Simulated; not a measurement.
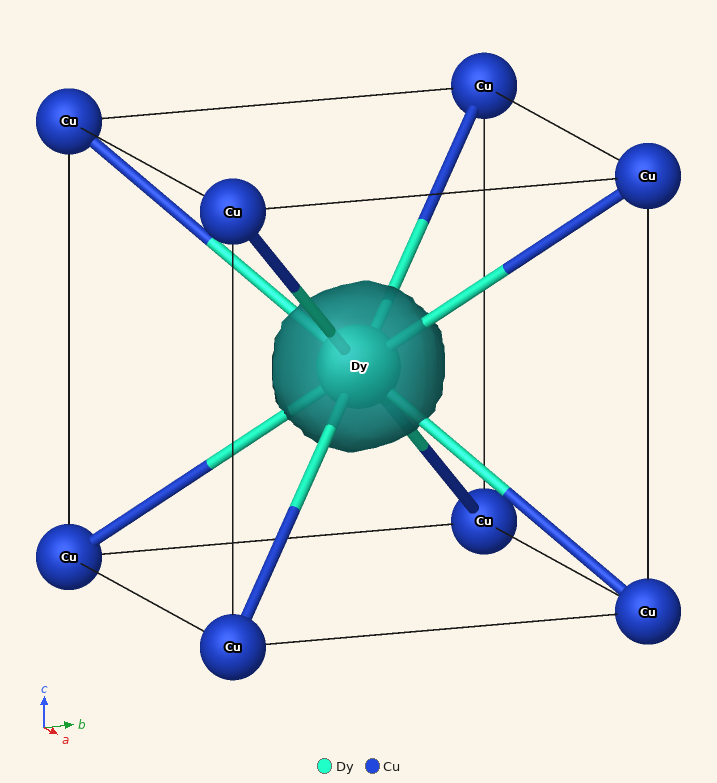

*DyCu. Isosurface of the spin density (up minus down) at +0.8 e/Å³ (teal), seen slightly off an axis. Sticks mark near contacts.*

Space group Pm-3m; the SCF solution may not be the lowest one; no Hubbard U on the f states and no spin–orbit coupling; the program warned that a lower state may break the symmetry; spin-polarised.

The calculation used an electronic-structure code, Kohn-Sham DFT of a periodic cell, PBEsol, built-in PAW.

Core electrons are frozen (PAW), and the valence fields are smoothed inside the atomic spheres.

```xyz
2
Lattice="3.4132 0.0000 0.0000 0.0000 3.4132 0.0000 0.0000 0.0000 3.4132" Properties=species:S:1:pos:R:3 pbc="T T T"
Dy    1.7066    1.7066    1.7066
Cu    0.0000    0.0000    0.0000
```

Which atoms carry the moments, and with what signs?

The spin density sits on Dy: +4.7 μB in one cell of 2 atoms: parallel moments, as they must be, since the calculation's own cell holds one magnetic site. The cell of the calculation (2 atoms) carries 4.8 μB of net spin moment.

Time and hardware: the PBEsol single point behind this (2 atoms in its input) took 30 s on 2 threads of Arm Neoverse V2, with a peak memory of 0.43 GiB. The host was shared with other jobs. The program was a development build.
